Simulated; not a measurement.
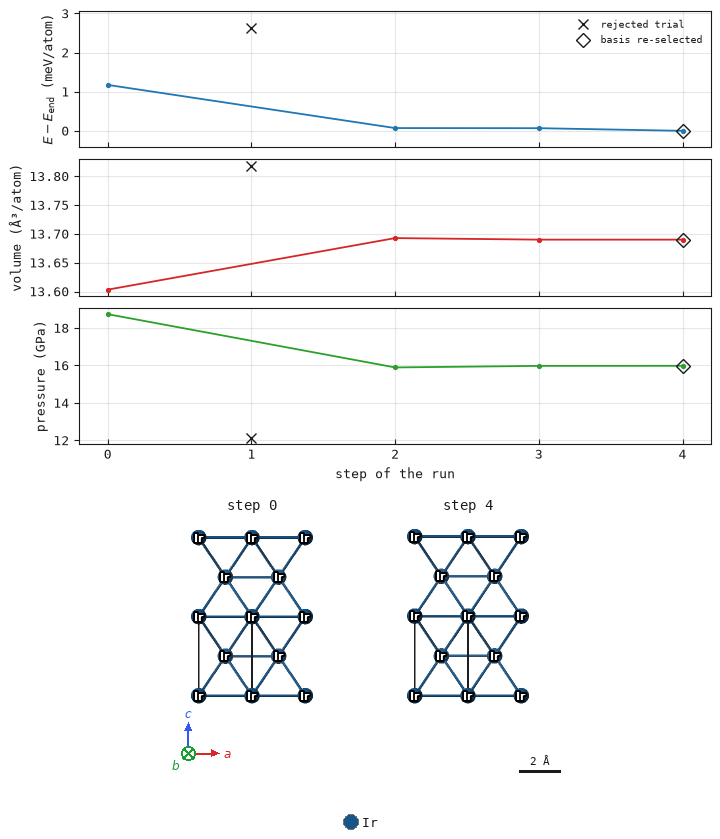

First and last geometry of a relaxation of a crystal of Ir (set up in I4/mmm), with the history of the run. A ball-and-stick model of the cell of the calculation, repeated 2 × 1 × 2 with one cell outlined, seen along the b axis.

Case: biaxial strain in the a-b plane of -3.0 %; c and atoms relaxed.

The calculation used DFT r2SCAN, scalar-relativistic, plane waves, PAW. (plane-wave cutoff 500 eV; k-point mesh 20 × 20 × 14; occupations gaussian; smearing width 0.1 eV; no spin polarisation; cell relaxed at fixed a, b, gamma; force threshold 0.008 eV/Å; at most 40 steps)

Q: What do the curves and the structures tell?

A: It converged. After 2 accepted moves (4 points after the start) the energy has fallen by 1.2 meV per atom. All forces vanish by symmetry, so only the cell relaxes. The pressure goes from 18.74 to 15.98 GPa. The line search rejected the trial step at point 1 of the run, counted from 0. At 1 point the geometry stayed and the basis and grid were re-selected for the new cell (energy shift of 0.1 meV per atom at most each time). No atom moves by more than 0.005 Å relative to the cell. Cell: a = b unchanged at 2.637 Å, c 3.913 → 3.938 Å (+0.6 %). Volume +0.6 %. Some distances before and after: Ir–Ir 2.703 → 2.712 Å. The space group stays I4/mmm (No. 139). The run took 2.4 min on 1 thread of Intel(R) Xeon(R) Platinum 8488C (Sapphire Rapids), on a shared host, peak memory 0.69 GiB.

```tsv
step	E − E(0), meV/atom	pressure, GPa	volume, Å³/atom	note
0	0.00	18.74	13.603	
1	1.47	12.12	13.818	rejected
2	-1.10	15.90	13.693	
3	-1.11	15.98	13.690	
4	-1.17	15.98	13.690	same geometry, new basis
```
